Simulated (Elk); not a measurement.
**Li2O: 7 runs along one coordinate**

System: Li2O (Fm-3m, 3 atoms in the cell).
Method: Kohn-Sham DFT of a periodic cell, PBE, APW+lo converged, no spin polarisation (Elk 11.2.3 (patched build)).

The 7 runs differ only in the geometry, by an even scaling of the cell at fixed fractional positions. The structure derives from a Materials Project entry.

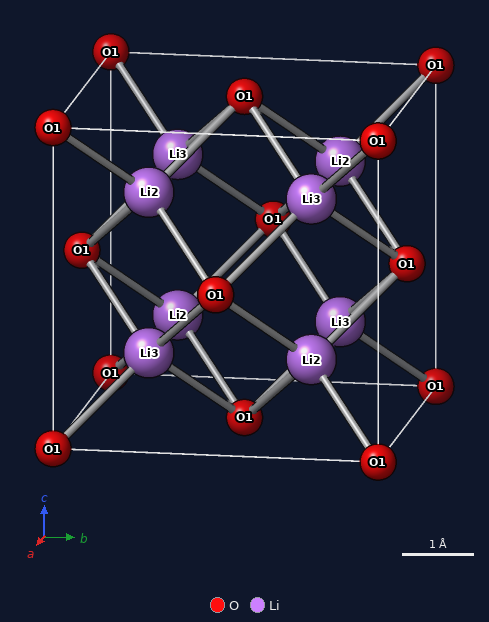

Figure 1. The structure of run 4 (ball-and-stick view of the cell 4 times as large as that of the calculation, set on its symmetry axes, seen slightly off an axis; atoms are numbered from 1 in the order of the input). An atom can appear more than once, as a periodic image.

## Input of run 4
```python
from ase.io import read
from dftd3.ase import DFTD3
from dftd4.ase import DFTD4
from ase.calculators.elk import ELK, ElkProfile

atoms = read("Li2O.xyz", format="extxyz")
params = {
    'tasks': [[0]],
    'xctype': 20,
    'ngridk': [8, 8, 8],
    'rgkmax': 10.0,
    'gmaxvr': 20.0,
    'lmaxapw': 10,
    'lmaxo': 8,
    'nrmtscf': 1.5,
    'nxlo': 2,
    'lorbcnd': True,
    'nempty': 8,
    'epspot': 1e-06,
    'epsengy': 1e-05,
    'maxscl': 120,
    'stype': 3,
    'swidth': 0.001837466,
    'tforce': True,
}
atoms.calc = ELK(profile=ElkProfile(command="elk", sppath="./"), directory=".", **params)
print("forces (eV/A)")
print(atoms.get_forces().round(5))
print("energy (eV)", atoms.get_potential_energy())
for name, calc in [('D3', DFTD3(method='pbe', damping='d3zero')), ('D3(BJ)', DFTD3(method='pbe', damping='d3bj')), ('D4', DFTD4(method='pbe'))]:
    copy = atoms.copy()
    copy.calc = calc
    print("dispersion", name, "energy (eV)", copy.get_potential_energy())
print("Fermi level (eV)", atoms.calc.get_fermi_level())
```

Command:
```bash
OMP_NUM_THREADS=4 python run.py
```

Lattice vectors (Å) and fractional positions of run 4:
```
   0.000000    2.326854    2.326854
   2.326854    0.000000    2.326854
   2.326854    2.326854    0.000000
O   0.000000  0.000000  0.000000
Li  0.250000  0.250000  0.250000
Li  0.750000  0.750000  0.750000
```

Run 5 has the same physical settings and fractional positions; its lattice vectors (Å) are:
```
   0.000000    2.342264    2.342264
   2.342264    0.000000    2.342264
   2.342264    2.342264    0.000000
```

## Results, with one run withheld

| run | volume per atom (Å³) | free energy per atom, from the lowest run given (meV) | gap on the mesh (eV) |
| --- | --- | --- | --- |
| 1 | 7.895 | 3.86 | 5.06 |
| 2 | 8.063 | 0.99 | 5.02 |
| 3 | 8.231 | 0.00 | 4.98 |
| 4 | 8.399 | 0.72 | 4.94 |
| 5 | 8.567 | ? | ? |
| 6 | 8.735 | 6.64 | 4.82 |
| 7 | 8.903 | 11.57 | 4.69 |

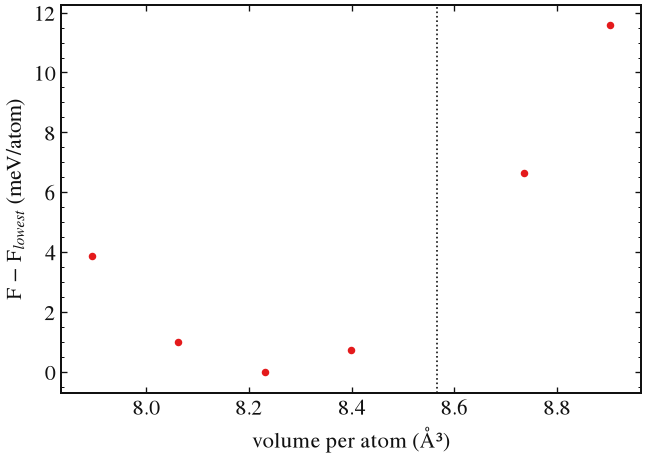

Figure 2. Free energy per atom of the runs given; the dotted line marks run 5.

Fit the runs given and predict run 5.

A cubic polynomial in V^(−2/3) (the Birch–Murnaghan form), fitted to the 6 runs given, misses them by under 0.01 meV per atom. With x = V^(−2/3) − 0.24280 Å⁻², it reads F = 0.39849 − 349.76 x + 76446 x² − 21806 x³ (meV per atom). At run 5 it gives 2.98 meV per atom, and the run itself gives 2.98. The fit has its minimum at 8.242 Å³ per atom, where V d²F/dV² gives 79.2 GPa: the bulk modulus at this level, since symmetry fixes the shape and the positions. The gap on the mesh goes, without turning, from 5.06 eV in run 1 to 4.69 eV in run 7; run 5 has 4.90 eV. These are gaps of this functional on this mesh, which can miss the band edges; they aren't the measured gap.

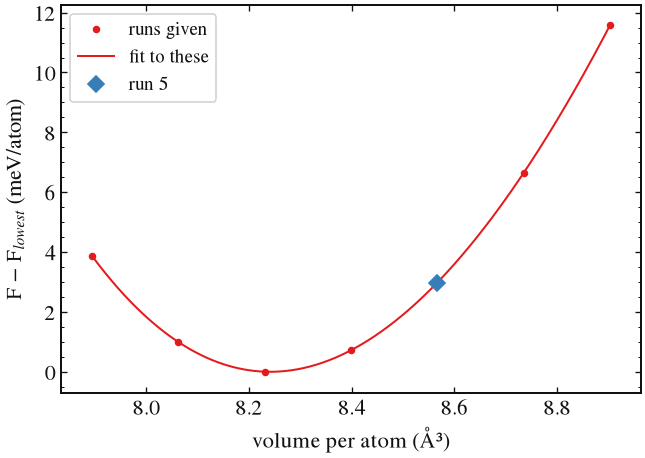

Figure 3. The fit and the withheld run.

## End of the output (run 5)
```
[...]
  species : 1 (O)
   atom 1                    :    7.637530289     ( -0.9419067153E-06)
  species : 2 (Li)
   atom 1                    :    2.219564899     (   0.000000000    )
   atom 2                    :    2.219564899     (   0.000000000    )
 total in muffin-tins        :    12.07666009
 total calculated charge     :    14.00002673
 total charge                :    14.00000000
 error                       :   0.2673111211E-04

┌──────────────────────────────┐
│ Self-consistent loop stopped │
└──────────────────────────────┘

Wrote STATE.OUT

Warning : forces can be off the total's slope at a low rgkmax or by a GGA

Forces :
 species :    1 (O)
  atom :    1
   Hellmann-Feynman          :    -0.00000000   -0.00000000   -0.00000000
   IBS                       :     0.00000000    0.00000000    0.00000000
   total force               :     0.00000000   -0.00000000    0.00000000
   total magnitude           :     0.00000000
 species :    2 (Li)
  atom :    1
   Hellmann-Feynman          :    -0.00000000    0.00000000    0.00000000
   IBS                       :     0.00000000   -0.00000000   -0.00000000
   total force               :     0.00000000   -0.00000000   -0.00000000
   total magnitude           :     0.00000000
  atom :    2
   Hellmann-Feynman          :    -0.00000000    0.00000000   -0.00000000
   IBS                       :     0.00000000    0.00000000    0.00000000
   total force               :    -0.00000000    0.00000000    0.00000000
   total magnitude           :     0.00000000
```

Warnings of the run: forces can be off the total's slope: 2 to 8 per cent in diamond at rgkmax 7 and under, 4e-4 Ha/bohr in iron by PBE: check them with a larger rgkmax.

Run times: 7 timed runs behind this (PBE equation of state; inputs of 3 atoms) took 35 to 40 s of wall time each (median 38 s), on 4 threads of Arm Neoverse V2. The hosts were shared, so the times are rough.
